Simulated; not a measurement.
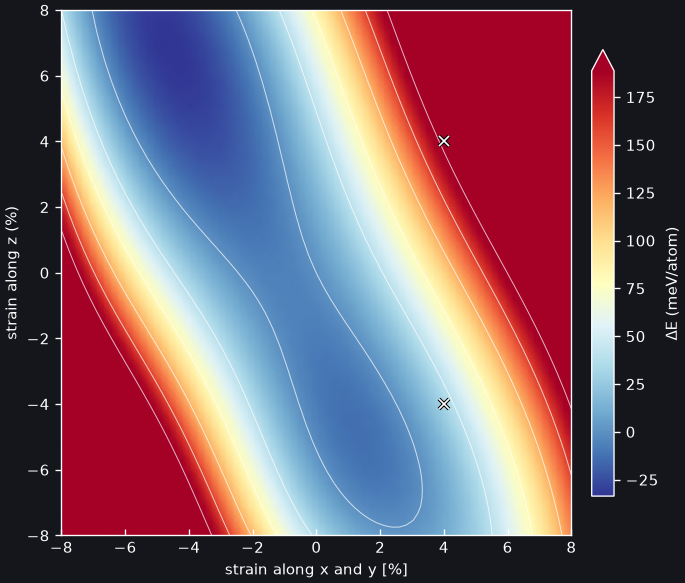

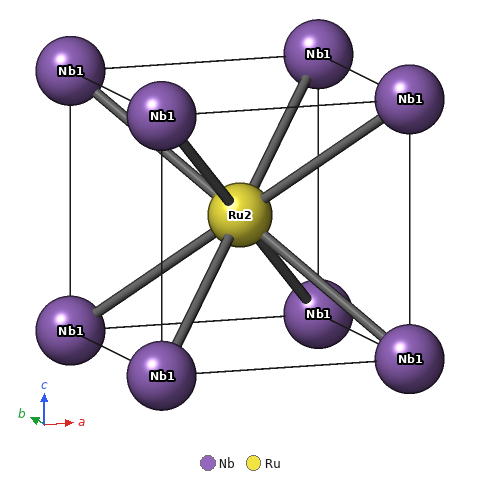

Energy landscape of NbRu (Pm-3m, No. 221; 2 atoms in the cell). The cell is strained homogeneously, by one strain along x and y and another along z, with fractional coordinates fixed (x, y and z along the cube axes). Coordinates scanned: (1) strain along x and y; (2) strain along z. The scan uses a 5 × 5 grid. At 2 points there is no value. Energies are in meV/atom, from the unstrained cell. The reference cell is the one listed in the database, not relaxed at this level. These are results of DFT r2SCAN, scalar-relativistic, plane waves, PAW, not measurements. Settings: cutoff 500 eV, k-mesh 16×16×16, gaussian smearing 0.15 eV, no spin polarisation.

The picture shows a smooth colour map with a few white contour lines, crosses at grid points without a value, one colour for all values above the top of the scale. Between grid points the surface is interpolated. The second picture is the reference structure.

> What does the map say about the system?

The lowest grid point is at strain along x and y = −4 %, strain along z = 8 %, −27 meV/atom from the unstrained cell. The highest grid point, strain along x and y = −8 %, strain along z = −8 %, lies 758 meV/atom above the lowest.
